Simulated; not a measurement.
**Geometry relaxation, with input and output: Ta$_{2}$Si (part 2 of 2)**

The same run, continued: Ta$_{2}$Si (C2/c, 12 atoms in the cell); DFT PBEsol, scalar-relativistic, plane waves, PAW, no spin polarisation; cutoff 420 eV, 6×6×8 k-mesh, Gaussian smearing of 0.1 eV. The structure derives from a Materials Project entry. It belongs to a series of runs on one base structure; here: shear of c along a, cell held, atoms relaxed: +1.0 %.

Geometry of the input (Å; fractional positions):
```
6.1368  0.0000  0.0000
0.0000  6.1368  0.0000
0.0504  0.0000  5.0398
Ta 0.3369  0.1631  0.5000
Ta 0.8369  0.3369  0.5000
Ta 0.1631  0.3369  0.0000
Ta 0.6631  0.1631  0.0000
Ta 0.8369  0.6631  0.0000
Ta 0.3369  0.8369  0.0000
Ta 0.6631  0.8369  0.5000
Ta 0.1631  0.6631  0.5000
Si 0.0000  0.0000  0.2500
Si 0.0000  0.0000  0.7500
Si 0.5000  0.5000  0.7500
Si 0.5000  0.5000  0.2500
```

**Output, continued**
```
--- Forces (eV/Å), atoms counted from 1 ---
  atom   1  Ta    -0.00012265     0.00017087    -0.00002955
  atom   2  Ta    -0.00012265    -0.00017087    -0.00002955
  atom   3  Ta     0.00012265    -0.00017087     0.00002955
  atom   4  Ta     0.00012265     0.00017087     0.00002955
  atom   5  Ta    -0.00012265     0.00017087    -0.00002955
  atom   6  Ta    -0.00012265    -0.00017087    -0.00002955
  atom   7  Ta     0.00012265    -0.00017087     0.00002955
  atom   8  Ta     0.00012265     0.00017087     0.00002955
  atom   9  Si     0.00000000    -0.00004005    -0.00000000
  atom  10  Si    -0.00000000     0.00004005     0.00000000
  atom  11  Si     0.00000000    -0.00004005    -0.00000000
  atom  12  Si    -0.00000000     0.00004005     0.00000000
  max |Σ_I F_I| component: 4.34e-18 eV/Å
--- Stress (GPa, compression-positive) ---
       -0.055381      -0.000000      -1.358928
       -0.000000      -0.039280       0.000000
       -1.358928       0.000000       0.073431
  P = ⅓ Tr σ = -0.0071 GPa (-0.071 kbar)
--- Band table (eV; the first three rows and the last of 104) ---
  k-point 0: bands = ["-50.0137", "-49.9727", "-49.9650", "-49.9649", "-49.9577", "-49.9555", "-49.9283", "-49.9283", "-16.9067", "-16.8542", "-16.7475", "-16.7390", "-16.7380", "-16.7376", "-16.6824", "-16.6816", "-16.6569", "-16.6435", "-16.6431", "-16.6359", "-16.5518", "-16.5200", "-16.4780", "-16.4285", "-16.4044", "-16.2542", "-16.2540", "-16.2254", "-16.2246", "-16.1446", "-16.1173", "-16.1168", "5.6018", "7.7113", "10.1943", "10.4666", "11.3395", "11.3409", "11.9468", "12.7201", "12.9017", "13.4040", "13.4043", "14.0247", "14.0248", "14.4076", "15.1303", "15.1430", "15.1437", "15.1580", "15.2027", "15.4163", "15.6796", "16.2207", "16.6315", "16.6318", "16.6914", "16.7133", "17.4695", "17.8936", "17.9041", "17.9121", "18.4093", "18.4096", "18.6038", "19.0383", "19.0465", "19.2789", "19.2961", "19.4249", "20.3959", "21.1873"]
  k-point 1: bands = ["-50.0115", "-49.9721", "-49.9636", "-49.9636", "-49.9583", "-49.9577", "-49.9297", "-49.9297", "-16.8803", "-16.8461", "-16.7781", "-16.7722", "-16.7624", "-16.7619", "-16.6536", "-16.6535", "-16.6495", "-16.6491", "-16.6410", "-16.6365", "-16.5184", "-16.5063", "-16.4796", "-16.4362", "-16.3835", "-16.2931", "-16.2926", "-16.1916", "-16.1915", "-16.1739", "-16.1179", "-16.1176", "5.7075", "7.7676", "9.8708", "9.9790", "11.3772", "11.3779", "12.5565", "13.0186", "13.0343", "13.2529", "13.2533", "14.1119", "14.1123", "14.2947", "14.7280", "15.1803", "15.1807", "15.1999", "15.2019", "15.3880", "16.1321", "16.2782", "16.4060", "16.7253", "16.7260", "17.1331", "17.2354", "17.6398", "17.6829", "18.2259", "18.2300", "18.3932", "18.5334", "19.1156", "19.1226", "19.2759", "19.2776", "19.7416", "19.7720", "20.8265"]
  k-point 2: bands = ["-50.0052", "-49.9705", "-49.9641", "-49.9602", "-49.9596", "-49.9593", "-49.9337", "-49.9337", "-16.8388", "-16.8230", "-16.8226", "-16.8054", "-16.7828", "-16.7827", "-16.6822", "-16.6821", "-16.6695", "-16.6291", "-16.5737", "-16.5732", "-16.5138", "-16.4842", "-16.4574", "-16.4273", "-16.3438", "-16.3424", "-16.3419", "-16.2563", "-16.1581", "-16.1578", "-16.1195", "-16.1194", "6.0190", "7.9347", "8.9203", "9.5201", "11.4975", "11.4979", "12.8863", "12.8867", "13.3547", "13.5356", "13.7919", "14.0378", "14.2167", "14.3441", "14.3451", "15.2125", "15.2126", "15.2987", "15.3505", "15.3515", "16.2255", "16.6195", "16.7414", "16.7444", "16.8042", "16.9029", "17.1246", "17.2008", "17.8204", "17.8966", "17.9038", "18.3749", "18.5444", "18.9615", "18.9634", "19.1220", "19.5637", "19.5688", "20.3104", "20.6235"]
  k-point 103: bands = ["-49.9749", "-49.9749", "-49.9749", "-49.9749", "-49.9467", "-49.9467", "-49.9467", "-49.9467", "-16.7685", "-16.7685", "-16.7685", "-16.7685", "-16.7551", "-16.7551", "-16.7551", "-16.7551", "-16.6154", "-16.6154", "-16.6154", "-16.6154", "-16.4534", "-16.4534", "-16.4534", "-16.4534", "-16.3756", "-16.3756", "-16.3756", "-16.3756", "-16.1316", "-16.1316", "-16.1316", "-16.1316", "7.9058", "7.9058", "7.9058", "7.9058", "11.9381", "11.9381", "11.9381", "11.9381", "14.1381", "14.1381", "14.1381", "14.1381", "14.8844", "14.8844", "14.8844", "14.8844", "15.5266", "15.5266", "15.5266", "15.5266", "15.7559", "15.7559", "15.7559", "15.7559", "16.6014", "16.6014", "16.6014", "16.6014", "18.4824", "18.4824", "18.4824", "18.4824", "19.5201", "19.5201", "19.5201", "19.5201", "20.5964", "20.5964", "20.5964", "20.5964"]
--- Relaxed structure (4 steps of the walk, 4 accepted, 0 SCFs on fresh bases) ---
  F+E_penalty+E_count = -80945.24125986 eV   max|allowed force component| = 1.709e-4 eV/Å
  atoms:
    - { symbol: Ta, position: [0.33697837361267485, 0.1630543752190206, 0.4989015022191926] }
    - { symbol: Ta, position: [0.8369783736126747, 0.3369456247809794, 0.4989015022191926] }
    - { symbol: Ta, position: [0.16302162638732506, 0.3369456247809794, 0.0010984977808074304] }
    - { symbol: Ta, position: [0.663021626387325, 0.1630543752190206, 0.0010984977808074304] }
    - { symbol: Ta, position: [0.8369783736126747, 0.6630543752190206, -0.0010984977808074304] }
    - { symbol: Ta, position: [0.33697837361267485, 0.8369456247809791, -0.0010984977808074308] }
    - { symbol: Ta, position: [0.663021626387325, 0.8369456247809791, 0.5010984977808073] }
    - { symbol: Ta, position: [0.16302162638732506, 0.6630543752190206, 0.5010984977808073] }
    - { symbol: Si, position: [-4.336808689942018e-19, -0.0008513184952213919, 0.24999999999999997] }
    - { symbol: Si, position: [-8.673617379884035e-19, 0.0008513184952213919, 0.7499999999999999] }
    - { symbol: Si, position: [0.5, 0.49914868150477854, 0.7499999999999999] }
    - { symbol: Si, position: [0.4999999999999999, 0.5008513184952214, 0.24999999999999997] }
```

**Trajectory as extended XYZ (Å, eV, eV/Å), 4 frames, from step=1 to step=4**
```
12
Lattice="6.1368 0.0000 0.0000 0.0000 6.1368 0.0000 0.0504 0.0000 5.0398" Properties=species:S:1:pos:R:3:forces:R:3 step=1 energy=-80945.24014
Ta    2.0929    1.0007    2.5199    0.0052  -0.0013  -0.0443
Ta    5.1613    2.0677    2.5199    0.0052   0.0013  -0.0443
Ta    1.0007    2.0677    0.0000   -0.0052   0.0013   0.0443
Ta    4.0691    1.0007    0.0000   -0.0052  -0.0013   0.0443
Ta    5.1361    4.0691    0.0000    0.0052  -0.0013  -0.0443
Ta    2.0677    5.1361    0.0000    0.0052   0.0013  -0.0443
Ta    4.0943    5.1361    2.5199   -0.0052   0.0013   0.0443
Ta    1.0259    4.0691    2.5199   -0.0052  -0.0013   0.0443
Si    0.0126    0.0000    1.2599    0.0000  -0.0125   0.0000
Si    0.0378    0.0000    3.7798    0.0000   0.0125   0.0000
Si    3.1062    3.0684    3.7798    0.0000  -0.0125   0.0000
Si    3.0810    3.0684    1.2599    0.0000   0.0125   0.0000
12
Lattice="6.1368 0.0000 0.0000 0.0000 6.1368 0.0000 0.0504 0.0000 5.0398" Properties=species:S:1:pos:R:3:forces:R:3 step=2 energy=-80945.24023
Ta    2.0935    1.0004    2.5099   -0.0085   0.0038   0.0594
Ta    5.1619    2.0680    2.5099   -0.0085  -0.0038   0.0594
Ta    1.0001    2.0680    0.0100    0.0085  -0.0038  -0.0594
Ta    4.0685    1.0004    0.0100    0.0085   0.0038  -0.0594
Ta    5.1367    4.0688   -0.0100   -0.0085   0.0038   0.0594
Ta    2.0683    5.1364   -0.0100   -0.0085  -0.0038   0.0594
Ta    4.0937    5.1364    2.5299    0.0085  -0.0038  -0.0594
Ta    1.0253    4.0688    2.5299    0.0085   0.0038  -0.0594
Si    0.0126   -0.0057    1.2599    0.0000  -0.0489   0.0000
Si    0.0378    0.0057    3.7798    0.0000   0.0489   0.0000
Si    3.1062    3.0627    3.7798    0.0000  -0.0489   0.0000
Si    3.0810    3.0741    1.2599    0.0000   0.0489   0.0000
12
Lattice="6.1368 0.0000 0.0000 0.0000 6.1368 0.0000 0.0504 0.0000 5.0398" Properties=species:S:1:pos:R:3:forces:R:3 step=3 energy=-80945.24123
Ta    2.0930    1.0007    2.5145    0.0008  -0.0014   0.0042
Ta    5.1614    2.0677    2.5145    0.0008   0.0014   0.0042
Ta    1.0005    2.0677    0.0053   -0.0008   0.0014  -0.0042
Ta    4.0689    1.0007    0.0053   -0.0008  -0.0014  -0.0042
Ta    5.1362    4.0691   -0.0053    0.0008  -0.0014   0.0042
Ta    2.0678    5.1361   -0.0053    0.0008   0.0014   0.0042
Ta    4.0941    5.1361    2.5252   -0.0008   0.0014  -0.0042
Ta    1.0257    4.0691    2.5252   -0.0008  -0.0014  -0.0042
Si    0.0126   -0.0041    1.2599    0.0000  -0.0148   0.0000
Si    0.0378    0.0041    3.7798    0.0000   0.0148   0.0000
Si    3.1062    3.0642    3.7798    0.0000  -0.0148   0.0000
Si    3.0810    3.0725    1.2599    0.0000   0.0148   0.0000
12
Lattice="6.1368 0.0000 0.0000 0.0000 6.1368 0.0000 0.0504 0.0000 5.0398" Properties=species:S:1:pos:R:3:forces:R:3 step=4 energy=-80945.24126
Ta    2.0931    1.0006    2.5144   -0.0001   0.0002   0.0000
Ta    5.1615    2.0678    2.5144   -0.0001  -0.0002   0.0000
Ta    1.0005    2.0678    0.0055    0.0001  -0.0002   0.0000
Ta    4.0689    1.0006    0.0055    0.0001   0.0002   0.0000
Ta    5.1363    4.0690   -0.0055   -0.0001   0.0002   0.0000
Ta    2.0679    5.1361   -0.0055   -0.0001  -0.0002   0.0000
Ta    4.0941    5.1361    2.5254    0.0001  -0.0002   0.0000
Ta    1.0257    4.0690    2.5254    0.0001   0.0002   0.0000
Si    0.0126   -0.0052    1.2599    0.0000   0.0000   0.0000
Si    0.0378    0.0052    3.7798    0.0000   0.0000   0.0000
Si    3.1062    3.0632    3.7798    0.0000   0.0000   0.0000
Si    3.0810    3.0736    1.2599    0.0000   0.0000   0.0000
```

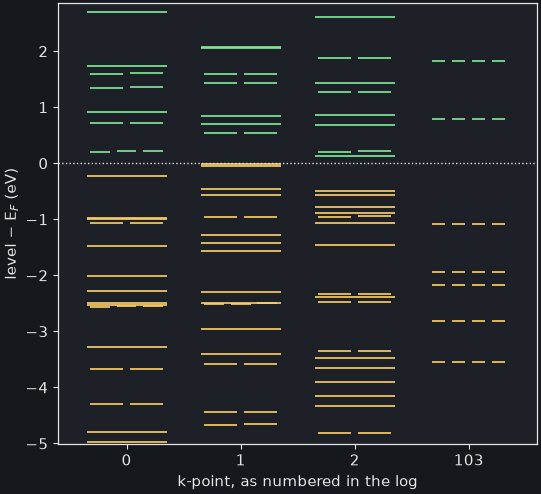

*Kohn–Sham levels near the Fermi level (dotted) at the few k-points that the log prints; levels within 0.02 eV of each other stand side by side.*

The system is metallic on the full mesh.

Run time: the PBEsol relaxation behind this (12 atoms in its input) took 6 min of wall time on one thread of Intel Xeon Platinum 8259CL (Skylake/Cascade Lake), with a peak memory of 1.2 GiB. The command was `dft run input.yaml --threads 1 --pin off --max-ram 2560MiB --backend cpu --events-out ev --progress --plain --runs-dir out`. The host was shared, and the program was a development build.
